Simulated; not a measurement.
Given this structure:

Space group R3m:H (No. 160). a = 4.055 Å, b = 4.055 Å, c = 20.898 Å, α = 90.00°, β = 90.00°, γ = 120.00°
```
atom  site  symmetry       x       y       z
  In    3a        3m  0.3333  0.6667  0.1664
  Ga    3a        3m  0.6667  0.3333  0.3331
   P    3a        3m  0.6667  0.3333  0.2138
   P    3a        3m  0.3333  0.6667  0.0367
```

Question: Characterise the structure given above.

Answer: The stoichiometry is InGaP₂. The atoms follow space group R3m (No. 160); the Bravais lattice is rhombohedral (trigonal R). Counting shared atoms by their share gives 3 In, 3 Ga, 6 P, or 12 atoms. Each In atom has four P in a distorted tetrahedral arrangement at 2.54 to 2.71 Å around it. The coordination shell of Ga holds four P in a tetrahedral arrangement at 2.46 to 2.49 Å. P takes two kinds of site: 3a with three In and one Ga in a tetrahedral arrangement (2.54 Å to In, 2.49 Å to Ga); 3a with three Ga and one In in a distorted tetrahedral arrangement (2.46 Å to Ga, 2.71 Å to In). The bonds build a three-dimensional framework.

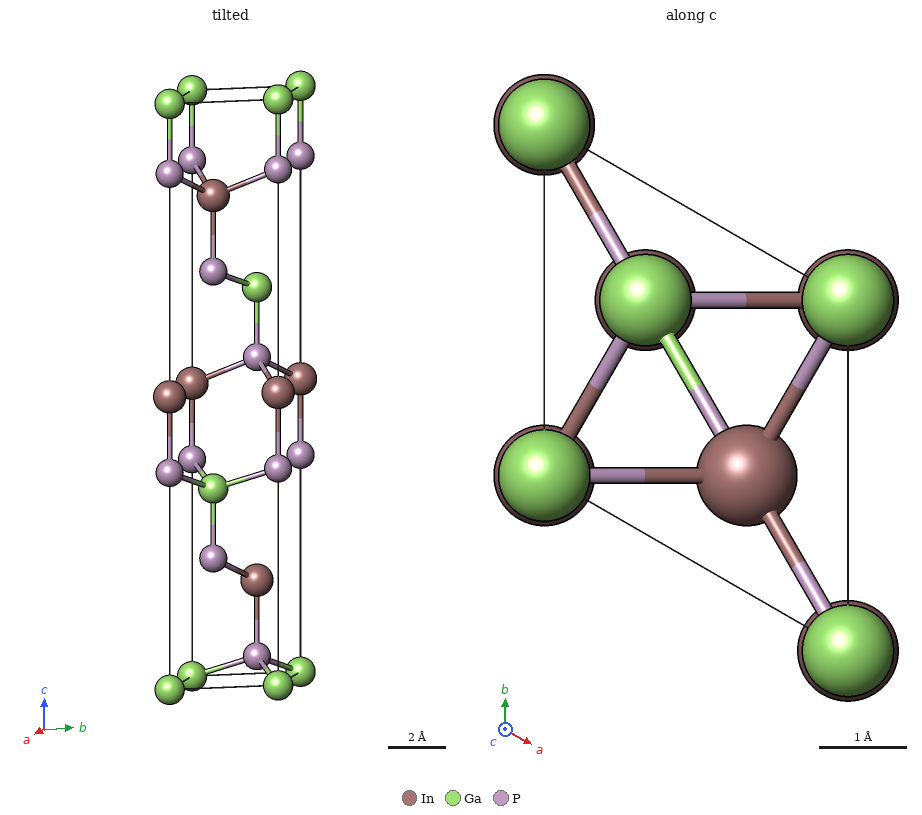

Ball-and-stick drawing of the structure, looking slightly off an axis and along the c axis. The conventional unit cell is outlined; an atom on or near a face, edge or corner is repeated at each equivalent position.

The cell started as a structure listed in the Materials Project. The cell was then strained or its atoms displaced on purpose. It went into a calculation with the program.

At this level of theory the run's own cell isn't at rest (stretched, at -5 GPa), so its distances can differ from those at equilibrium, the more so the softer the solid.

Cost: the PBEsol single point behind this (4 atoms in its input) took 36 s on one thread of Intel Xeon Platinum 8488C (Sapphire Rapids), with a peak memory of 0.65 GiB. Launch command: `dft run input.yaml --threads 1 --pin off --max-ram 2560MiB --backend cpu --events-out ev --progress --plain --runs-dir out`. The host was shared with other jobs. The program was a development build.
